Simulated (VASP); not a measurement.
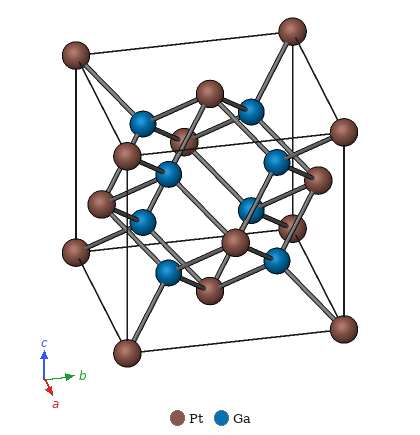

Ga2Pt, space group Fm-3m (No. 225), a = 5.911 Å, b = 5.911 Å, c = 5.911 Å, α = 90.00°, β = 90.00°, γ = 90.00°

```json
{"site": "Pt", "Wyckoff": "4a", "x": "0.0000", "y": "0.0000", "z": "0.0000"}
{"site": "Ga", "Wyckoff": "8c", "x": "0.2500", "y": "0.2500", "z": "0.7500"}
```

Source: an entry of the Crystallography Open Database, as set up for an electronic-structure calculation.

Compute the Voronoi cell of each site (no radii): faces and volume.

Answer.
| site | faces above 1 % of the sphere | volume (Å³) | solid angle by neighbour (%) |
| --- | --- | --- | --- |
| Pt | 8 | 14.52 | Ga 100 |
| Ga | 10 | 18.56 | Ga 50 Pt 50 |

Weighted by multiplicity the volumes add up to the cell volume, 206.5 Å³.

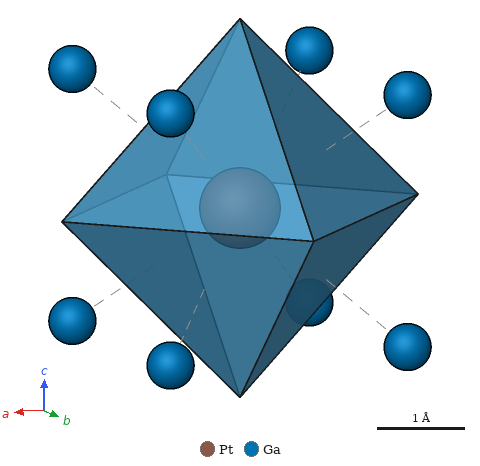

The computed Voronoi cell of Pt, with the neighbours that bound it.

Run time: the PBE single point behind this (3 atoms in its input) took 16 s on one MPI rank of Intel Xeon 6975P-C (Granite Rapids). The command was `mpirun -np 1 vasp_std > vasp.out`. The host was shared with other jobs.
